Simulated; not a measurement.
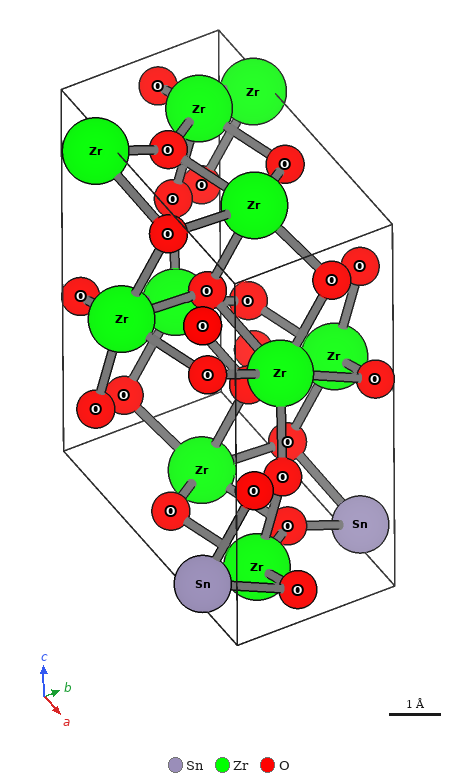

Fig. 1: The structure as given in the input (ball-and-stick view of the cell of the calculation, seen slightly off an axis).

**Geometry relaxation of Zr7SnO16 (part 1 of 3)**

The run: geometry relaxation of Zr7SnO16 (defect cell, 24 atoms in the cell). Method and program: DFT PBEsol, scalar-relativistic, plane waves, PAW, no spin polarisation.

The structure derives from a Materials Project entry. It belongs to a series of runs on one base structure; here: Sn_Zr, charge +0, atoms relaxed at the host's cell.

**Output**
```
Engine: dft, aarch64-unknown-linux-gnu
Pseudopotentials: kind: paw
Pseudopotential: Sn, paw, valence charge 14, recommended cutoff 420 eV (normal), Sn.paw
Pseudopotential: Zr, paw, valence charge 12, recommended cutoff 420 eV (normal), Zr.paw
Pseudopotential: O, paw, valence charge 6, recommended cutoff 420 eV (normal), O.paw
Functional definition: PBEsol
  exchange = pbesol_x
  correlation = pbesol_c
Crystal: 24 atoms, lattice volume = 279.061 Å³
Basis set: ecut = 420 eV, 5467 PW (Γ), exchange–correlation on 90×100×100 points (8 copies of the dense FFT grid, shifted against one another)
Bands: 121, of which v1, the nominal top of the filled ones, is band 97 counted from 1 (96 counted from 0)
Symmetry: 1 space group operations
Space group: P1 (ITA 1), of the structure as read, at distance tolerance 6.5e-5 Å
k-points: 4 of 8 (time reversal used)
Non-local potential: Sn, projectors of the file, l = 0: 2, l = 1: 2, l = 2: 2, l = 3: 2
Non-local potential: Zr, projectors of the file, l = 0: 3, l = 1: 2, l = 2: 2, l = 3: 2
Non-local potential: O, projectors of the file, l = 0: 2, l = 1: 2, l = 2: 1
PAW form: soft (Blöchl's): semilocal exchange-correlation on the pseudo side does not see the compensation charge
PAW frozen core: Sn, regenerated for the run's functional, and the local potential with it (the file was generated under x = pbe(κ = 0.804, μ = 0.2195149727645171), c = pbe(β = 0.06672455060314922))
PAW frozen core: Zr, regenerated for the run's functional, and the local potential with it (the file was generated under x = pbe(κ = 0.804, μ = 0.2195149727645171), c = pbe(β = 0.06672455060314922))
PAW frozen core: O, regenerated for the run's functional, and the local potential with it (the file was generated under x = pbe(κ = 0.804, μ = 0.2195149727645171), c = pbe(β = 0.06672455060314922))
PAW one-centre angular grid: Sn, 590 points (default); XC on 64 Gauss nodes
PAW one-centre angular grid: Zr, 590 points (default); XC on 64 Gauss nodes
PAW one-centre angular grid: O, 110 points (default); XC on 64 Gauss nodes
Initial density: superposition of atomic densities (neutral atoms: chi_scale 0, normalization atom), corrected by the library's trained network
Initial wavefunctions: pseudopotential atomic-orbital guess
Functional: x = pbesol(κ = 0.804, μ = 0.12345679012345678), c = pbesol(β = 0.046)
SCF iter   1: F=—  HF=-43861.582388 eV  |F-HF|=—  |Δ(HF+E_count)|=         —  Δρ=1.83e-2  dr2=7.68e-1  ethr=1.77e-3  ⟨swp⟩=6.0  Hψ=1787  notcnv=0  defer=48
preconditioner: auto → Resta (q_TF=auto, 2.568 Å⁻¹)  ε∞=4.2  [insulator: Δε(μ)=3.257 eV  Ē_g=16.759 eV  σ=0.020 eV  W_gap=1.00  n_scr=74 (ndim 8)  ℏωp=29.8 eV  f_vac=0.027  D(μ)=0.00/eV (n_scr^D=0)  ε∞_Penn≈4.2]
SCF iter   2: F=—  HF=-43861.403806 eV  |F-HF|=—  |Δ(HF+E_count)|=   1.79e-1  Δρ=4.65e-3  dr2=3.84e-2  ethr=3.96e-4  ⟨swp⟩=2.0  Hψ=770  notcnv=0  defer=74
SCF iter   3: F=—  HF=-43861.397000 eV  |F-HF|=—  |Δ(HF+E_count)|=   6.81e-3  Δρ=1.79e-3  dr2=5.60e-3  ethr=1.98e-5  ⟨swp⟩=2.0  Hψ=628  notcnv=0  defer=74
SCF iter   4: F=—  HF=-43861.397384 eV  |F-HF|=—  |Δ(HF+E_count)|=   3.84e-4  Δρ=6.05e-4  dr2=9.13e-4  ethr=2.89e-6  ⟨swp⟩=2.0  Hψ=699  notcnv=0  defer=74
SCF iter   5: F=—  HF=-43861.397293 eV  |F-HF|=—  |Δ(HF+E_count)|=   9.05e-5  Δρ=1.90e-4  dr2=9.66e-5  ethr=4.70e-7  ⟨swp⟩=2.0  Hψ=682  notcnv=0  defer=74
SCF iter   6: F=-43861.397321 eV  HF=-43861.397317 eV  |F-HF|=4.05e-6  |Δ(HF+E_count)|=   2.32e-5  Δρ=5.57e-5  dr2=8.99e-6  ethr=1.16e-8  ⟨swp⟩=17.5  Hψ=4859  notcnv=0
SCF 1 converged in 6 iterations: F = -43861.397321 eV  dr2 = 8.99e-6
  greatest PAW one-centre occupation: 0.996 electrons in one spin orbital (limit 2), on the Zr atom at site 7 (counted from 0), in its partial waves of l = 0
relax step   1: F+E_penalty+E_count = -43861.39732067 eV  Δ(F+E_penalty+E_count) = +0.000e0 eV  max|allowed force component| = 4.069e-1 eV/Å  Δτ_max = 0.0000 Å  (6 SCF iters, dr2 threshold 2.25e-5 eV, accepted)
Initial density: handed on by an earlier stage of this run
Initial wavefunctions: those handed on with the density
iter 1 solved again at ethr=7.34e-6 eV; its pass at ethr=3.10e-3 eV (dr2=1.42e-2 eV) is discarded
SCF iter   1: F=—  HF=-43861.425261 eV  |F-HF|=—  |Δ(HF+E_count)|=         —  Δρ=3.22e-3  dr2=1.45e-2  ethr=7.34e-6  ⟨swp⟩=2.0  Hψ=1383  notcnv=0  defer=74
preconditioner: auto → Resta (q_TF=auto, 2.568 Å⁻¹)  ε∞=4.1  [insulator: Δε(μ)=3.509 eV  Ē_g=16.856 eV  σ=0.020 eV  W_gap=1.00  n_scr=74 (ndim 8)  ℏωp=29.8 eV  f_vac=0.024  D(μ)=0.00/eV (n_scr^D=0)  ε∞_Penn≈4.1]
SCF iter   2: F=—  HF=-43861.421319 eV  |F-HF|=—  |Δ(HF+E_count)|=   3.94e-3  Δρ=1.54e-3  dr2=2.96e-3  ethr=7.34e-6  ⟨swp⟩=2.0  Hψ=690  notcnv=0  defer=74
SCF iter   3: F=—  HF=-43861.420750 eV  |F-HF|=—  |Δ(HF+E_count)|=   5.69e-4  Δρ=5.78e-4  dr2=8.38e-4  ethr=1.52e-6  ⟨swp⟩=2.0  Hψ=686  notcnv=0  defer=74
SCF iter   4: F=—  HF=-43861.420607 eV  |F-HF|=—  |Δ(HF+E_count)|=   1.42e-4  Δρ=1.52e-4  dr2=6.87e-5  ethr=4.32e-7  ⟨swp⟩=2.0  Hψ=650  notcnv=0  defer=74
SCF iter   5: F=-43861.420597 eV  HF=-43861.420602 eV  |F-HF|=4.17e-6  |Δ(HF+E_count)|=   5.68e-6  Δρ=5.46e-5  dr2=8.12e-6  ethr=5.33e-9  ⟨swp⟩=15.0  Hψ=4203  notcnv=0
SCF 2 converged in 5 iterations: F = -43861.420597 eV  dr2 = 8.12e-6
relax step   2: F+E_penalty+E_count = -43861.42059739 eV  Δ(F+E_penalty+E_count) = -2.328e-2 eV  max|allowed force component| = 2.860e-1 eV/Å  Δτ_max = 0.0365 Å  (5 SCF iters, dr2 threshold 1.03e-5 eV, accepted)
SCF iter   1: F=—  HF=-43861.433030 eV  |F-HF|=—  |Δ(HF+E_count)|=         —  Δρ=1.02e-3  dr2=1.56e-3  ethr=9.71e-6  ⟨swp⟩=3.0  Hψ=912  notcnv=0  defer=74
preconditioner: auto → Resta (q_TF=auto, 2.568 Å⁻¹)  ε∞=4.1  [insulator: Δε(μ)=3.516 eV  Ē_g=16.850 eV  σ=0.020 eV  W_gap=1.00  n_scr=74 (ndim 8)  ℏωp=29.8 eV  f_vac=0.024  D(μ)=0.00/eV (n_scr^D=0)  ε∞_Penn≈4.1]
SCF iter   2: F=—  HF=-43861.432709 eV  |F-HF|=—  |Δ(HF+E_count)|=   3.21e-4  Δρ=4.98e-4  dr2=3.65e-4  ethr=8.04e-7  ⟨swp⟩=2.2  Hψ=732  notcnv=0  defer=74
SCF iter   3: F=—  HF=-43861.432661 eV  |F-HF|=—  |Δ(HF+E_count)|=   4.82e-5  Δρ=2.25e-4  dr2=1.13e-4  ethr=1.88e-7  ⟨swp⟩=2.0  Hψ=686  notcnv=0  defer=74
SCF iter   4: F=—  HF=-43861.432642 eV  |F-HF|=—  |Δ(HF+E_count)|=   1.92e-5  Δρ=5.02e-5  dr2=6.86e-6  ethr=5.81e-8  ⟨swp⟩=2.0  Hψ=630  notcnv=0  defer=74
SCF iter   5: F=-43861.432641 eV  HF=-43861.432641 eV  |F-HF|=5.58e-8  |Δ(HF+E_count)|=   3.18e-7  Δρ=1.31e-5  dr2=4.67e-7  ethr=2.63e-9  ⟨swp⟩=14.5  Hψ=3863  notcnv=0
SCF 3 converged in 5 iterations: F = -43861.432641 eV  dr2 = 4.67e-7
relax step   3: F+E_penalty+E_count = -43861.43264115 eV  Δ(F+E_penalty+E_count) = -1.204e-2 eV  max|allowed force component| = 1.365e-1 eV/Å  Δτ_max = 0.0202 Å  (5 SCF iters, dr2 threshold 5.11e-6 eV, accepted)
SCF iter   1: F=—  HF=-43861.442352 eV  |F-HF|=—  |Δ(HF+E_count)|=         —  Δρ=2.34e-3  dr2=9.57e-3  ethr=3.57e-5  ⟨swp⟩=3.2  Hψ=914  notcnv=0  defer=74
preconditioner: auto → Resta (q_TF=auto, 2.568 Å⁻¹)  ε∞=4.1  [insulator: Δε(μ)=3.519 eV  Ē_g=16.854 eV  σ=0.020 eV  W_gap=1.00  n_scr=74 (ndim 8)  ℏωp=29.8 eV  f_vac=0.024  D(μ)=0.00/eV (n_scr^D=0)  ε∞_Penn≈4.1]
SCF iter   2: F=—  HF=-43861.440316 eV  |F-HF|=—  |Δ(HF+E_count)|=   2.04e-3  Δρ=1.17e-3  dr2=2.05e-3  ethr=4.93e-6  ⟨swp⟩=2.0  Hψ=807  notcnv=0  defer=74
SCF iter   3: F=—  HF=-43861.440045 eV  |F-HF|=—  |Δ(HF+E_count)|=   2.70e-4  Δρ=5.34e-4  dr2=7.01e-4  ethr=1.06e-6  ⟨swp⟩=2.0  Hψ=686  notcnv=0  defer=74
SCF iter   4: F=—  HF=-43861.439934 eV  |F-HF|=—  |Δ(HF+E_count)|=   1.11e-4  Δρ=1.10e-4  dr2=2.99e-5  ethr=3.62e-7  ⟨swp⟩=2.0  Hψ=643  notcnv=0  defer=74
SCF iter   5: F=—  HF=-43861.439935 eV  |F-HF|=—  |Δ(HF+E_count)|=   9.04e-7  Δρ=4.37e-5  dr2=4.39e-6  ethr=1.54e-8  ⟨swp⟩=2.0  Hψ=686  notcnv=0  defer=74
SCF iter   6: F=-43861.439934 eV  HF=-43861.439935 eV  |F-HF|=5.79e-7  |Δ(HF+E_count)|=   6.11e-8  Δρ=2.11e-5  dr2=1.11e-6  ethr=2.19e-9  ⟨swp⟩=16.2  Hψ=4004  notcnv=0
SCF 4 converged in 6 iterations: F = -43861.439934 eV  dr2 = 1.11e-6
relax step   4: F+E_penalty+E_count = -43861.43993449 eV  Δ(F+E_penalty+E_count) = -7.293e-3 eV  max|allowed force component| = 5.357e-2 eV/Å  Δτ_max = 0.0390 Å  (6 SCF iters, dr2 threshold 4.25e-6 eV, accepted)
SCF iter   1: F=—  HF=-43861.440641 eV  |F-HF|=—  |Δ(HF+E_count)|=         —  Δρ=6.14e-4  dr2=5.14e-4  ethr=5.00e-6  ⟨swp⟩=2.0  Hψ=870  notcnv=0  defer=74
SCF iter   2: F=—  HF=-43861.440562 eV  |F-HF|=—  |Δ(HF+E_count)|=   7.88e-5  Δρ=3.20e-4  dr2=1.49e-4  ethr=2.65e-7  ⟨swp⟩=1.0  Hψ=560  notcnv=0  defer=74
SCF iter   3: F=—  HF=-43861.440553 eV  |F-HF|=—  |Δ(HF+E_count)|=   9.58e-6  Δρ=1.46e-4  dr2=4.90e-5  ethr=7.70e-8  ⟨swp⟩=2.0  Hψ=633  notcnv=0  defer=74
SCF iter   4: F=—  HF=-43861.440561 eV  |F-HF|=—  |Δ(HF+E_count)|=   8.61e-6  Δρ=2.69e-5  dr2=1.69e-6  ethr=2.53e-8  ⟨swp⟩=2.0  Hψ=639  notcnv=0  defer=74
SCF iter   5: F=—  HF=-43861.440562 eV  |F-HF|=—  |Δ(HF+E_count)|=   2.09e-7  Δρ=7.37e-6  dr2=1.29e-7  ethr=8.73e-10  ⟨swp⟩=2.0  Hψ=637  notcnv=0  defer=74
SCF iter   6: F=-43861.440562 eV  HF=-43861.440562 eV  |F-HF|=4.81e-8  |Δ(HF+E_count)|=   4.43e-8  Δρ=5.37e-6  dr2=6.84e-8  ethr=5.15e-11  ⟨swp⟩=13.0  Hψ=3389  notcnv=0
SCF 5 converged in 6 iterations: F = -43861.440562 eV  dr2 = 6.84e-8
relax step   5: F+E_penalty+E_count = -43861.44056155 eV  Δ(F+E_penalty+E_count) = -6.271e-4 eV  max|allowed force component| = 1.544e-2 eV/Å  Δτ_max = 0.0084 Å  (6 SCF iters, accepted)
```

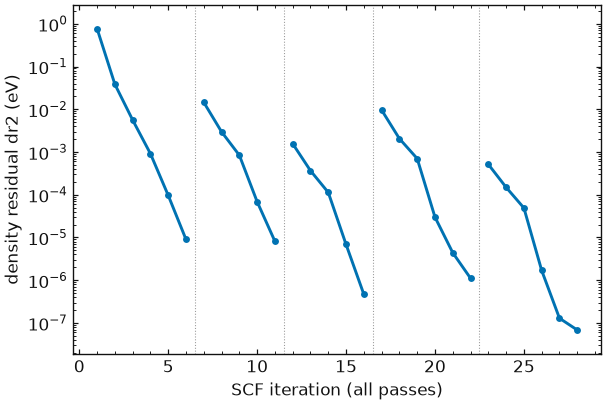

Fig. 2: Convergence of the self-consistent field: density residual dr2 against the SCF iteration. The dotted lines part the SCF passes of the relaxation: geometry steps, rejected trials and re-solves on a re-selected basis. The 5 passes take 5 to 6 iterations each, 28 in all.

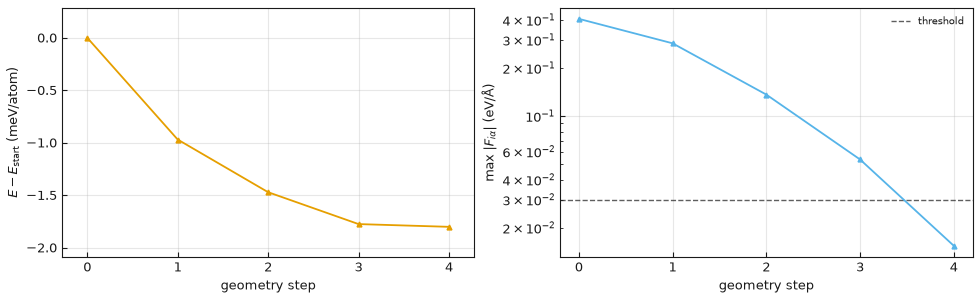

Fig. 3: Progress of the relaxation, step by step (the first geometry is step 0 here and step 1 in the log).

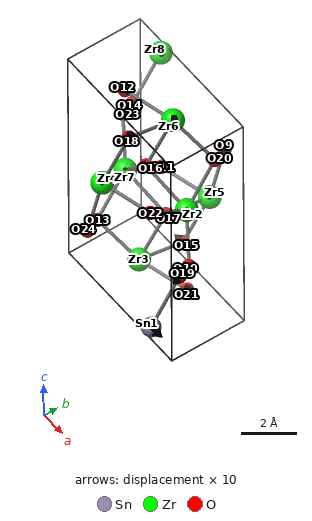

Fig. 4: The starting structure with the displacements as black arrows, magnified 10 times (ball-and-stick view of the cell of the calculation, seen slightly off an axis). The atom that moves furthest is Sn1 (0.060 Å). Largest moves by element: Sn 0.060 Å, O 0.044 Å, Zr 0.030 Å. The cell stays as it was. Among the contacts that change: Sn1–O15 2.234 → 2.334 Å, Sn1–O13 2.252 → 2.207 Å, Zr4–O18 2.252 → 2.289 Å, Sn1–O18 2.148 → 2.111 Å. Among the angles that change: Sn1–O18–Zr8 107.9° → 110.4°, Sn1–O19–Zr5 105.9° → 108.4°, Sn1–O21–Zr3 108.7° → 111.0°. After 4 geometry steps the energy has fallen by 1.8 meV per atom. The largest force component goes from 0.41 to 0.015 eV/Å. (Atoms are counted from 1 in the order of the input.)

```
SCF converged after 6 iterations
Free energy (F): -43861.440562 eV
Harris-Foulkes:  -43861.440562 eV  (|F-HF|=4.81e-8)
Internal energy: -43861.440562 eV  (E = F + TS)
E sigma→0 (E₀):  -43861.440562 eV
Fermi energy:    12.134557 eV
--- Per-component energies (eV) ---
  E_band       = -675.014773
  E_kinetic    = 5345.775560
  E_local      = -10214.866262  (includes V_loc(G=0)·N_el)
  E_nonlocal   = 1285.592529
  E_hartree    = 3677.391312
  E_xc         = -2681.359300
  E_vxc        = -2943.583322  (∫ρ·V_xc dr)
  E_paw        = -26806.327114  (= ΣΔE_a)
  E_vpaw       = -1502.751260  (= ΣTr[D̂ρ^β])
  E_aug_tail   = 0.039622  (compensation charges beyond the density's cutoff)
  E_ewald      = -14469.696398
  E_core_change = 2.009489  (= ΣΔE_core)
  E_smearing   = -0.000000  (= −TS)
  E_closure    = 0.000000  (closes the sum)
  Σ components = -43861.440562   (vs F -43861.440562, Δ=0.00e0)
--- Forces (eV/Å), atoms counted from 1 ---
  atom   1  Sn    -0.00459909    -0.00288656     0.00925168
  atom   2  Zr     0.00090751    -0.00001333     0.00140587
  atom   3  Zr    -0.00942248     0.01459505     0.00572992
  atom   4  Zr    -0.00025515     0.00458332     0.00278416
  atom   5  Zr     0.00757303     0.01543508    -0.00346351
  atom   6  Zr    -0.00424550     0.00310294     0.00450241
  atom   7  Zr     0.00011886     0.00042782    -0.00502386
  atom   8  Zr     0.00637479    -0.01369111     0.00589014
  atom   9  O     -0.00801370    -0.00481844    -0.00659071
  atom  10  O      0.00322594     0.00324713    -0.00402139
  atom  11  O     -0.00126464    -0.00288060    -0.00303190
  atom  12  O     -0.00104563    -0.00253035     0.00034124
  atom  13  O      0.00589285    -0.00466552    -0.00412432
  atom  14  O     -0.00060719     0.00272416     0.00322330
  atom  15  O      0.00282123     0.00225257     0.00019729
  atom  16  O      0.00361350     0.00153786    -0.00144964
  atom  17  O      0.00196098    -0.00210943    -0.00115968
  atom  18  O     -0.00313910     0.00040425    -0.00174677
  atom  19  O      0.00290635     0.00169640     0.00421778
  atom  20  O      0.00121182    -0.00653060    -0.00338283
  atom  21  O     -0.00245220    -0.00542490     0.00219556
  atom  22  O     -0.00053055     0.00065422    -0.00301693
  atom  23  O      0.00228738    -0.00265005     0.00052696
  atom  24  O     -0.00335226    -0.00246084    -0.00324102
  max |Σ_I F_I| component: 3.33e-5 eV/Å
--- Band table (eV) ---
  k-point 0: bands = ["-36.9106", "-36.8994", "-36.8889", "-36.8752", "-36.8443", "-36.8364", "-36.8074", "-15.5257", "-15.4801", "-15.4433", "-15.3925", "-15.3716", "-15.3477", "-15.3152", "-15.2822", "-15.2605", "-15.1859", "-15.1407", "-15.1269", "-15.0281", "-15.0122", "-14.9703", "-14.9536", "-14.9340", "-14.9060", "-14.8862", "-14.8746", "-14.8616", "-9.8101", "-9.7493", "-9.5261", "-9.4644", "-9.3928", "-6.7392", "-6.4660", "-6.3897", "-6.2707", "-6.0274", "-5.9305", "-5.9201", "-5.8346", "-5.6417", "-5.4647", "-5.4188", "-5.2760", "-5.2634", "-5.2321", "-5.0726", "-4.9398", "3.8527", "5.4034", "5.5649", "5.7489", "5.8800", "6.0836", "6.1914", "6.2530", "6.3848", "6.4778", "6.5560", "6.6342", "6.8038", "6.8251", "7.0427", "7.1487", "7.2569", "7.3102", "7.3838", "7.4703", "7.5342", "7.6677", "7.7736", "7.9044", "8.0490", "8.2265", "8.3507", "8.4638", "8.5056", "8.5597", "8.6206", "8.7603", "8.8103", "9.0235", "9.1123", "9.1616", "9.2611", "9.2807", "9.4071", "9.4811", "9.5599", "9.6094", "9.6884", "9.7417", "9.8427", "9.8718", "9.9505", "10.0274", "13.9857", "14.5244", "14.5889", "14.8396", "15.0510", "15.1640", "15.2305", "15.3823", "15.5759", "15.7422", "15.8313", "16.0002", "16.1057", "16.1347", "16.3058", "16.3183", "16.4459", "16.6807", "16.8458", "17.2563", "17.3874", "17.4531", "17.5671", "17.6634"]
  k-point 1: bands = ["-36.9163", "-36.8941", "-36.8873", "-36.8766", "-36.8451", "-36.8352", "-36.8077", "-15.5802", "-15.5099", "-15.5011", "-15.4549", "-15.3808", "-15.3622", "-15.3296", "-15.2648", "-15.1892", "-15.1463", "-15.0943", "-15.0566", "-15.0252", "-14.9965", "-14.9659", "-14.9537", "-14.9355", "-14.9186", "-14.8973", "-14.8615", "-14.8436", "-9.8116", "-9.7630", "-9.5287", "-9.4627", "-9.3928", "-7.0024", "-6.5736", "-6.2374", "-6.1229", "-6.0944", "-5.9649", "-5.9449", "-5.8397", "-5.6366", "-5.4401", "-5.3750", "-5.3165", "-5.2105", "-5.1227", "-5.0726", "-4.9115", "3.7742", "5.4701", "5.6569", "5.8052", "5.9116", "5.9726", "6.0527", "6.1857", "6.2284", "6.3800", "6.4931", "6.5958", "6.7305", "6.9294", "7.0188", "7.1099", "7.1392", "7.2915", "7.4241", "7.6314", "7.7620", "7.8965", "7.9822", "8.0278", "8.1649", "8.2801", "8.3524", "8.4577", "8.4908", "8.5767", "8.6794", "8.7419", "8.8026", "8.8874", "8.9904", "9.0647", "9.1888", "9.2486", "9.3225", "9.3840", "9.5127", "9.5932", "9.6395", "9.7310", "9.8499", "9.9884", "10.0930", "10.1109", "13.9433", "14.4577", "14.7709", "14.8708", "14.9724", "15.0832", "15.2943", "15.4132", "15.5753", "15.6393", "15.7298", "15.8871", "15.9313", "16.0989", "16.2564", "16.3717", "16.5525", "16.7039", "16.8656", "17.0043", "17.2740", "17.4081", "17.5700", "17.6931"]
```

Cost: the PBEsol relaxation behind this (24 atoms in its input) needed 19 s on 8 threads of Arm Neoverse V1, with a peak memory of 0.95 GiB. Launch command: `dft run input.yaml --threads 8 --pin off --max-ram 16384MiB --backend cpu --events-out ev --progress --plain --runs-dir out`. The machine was shared, so the time is rough. The program was a development build.
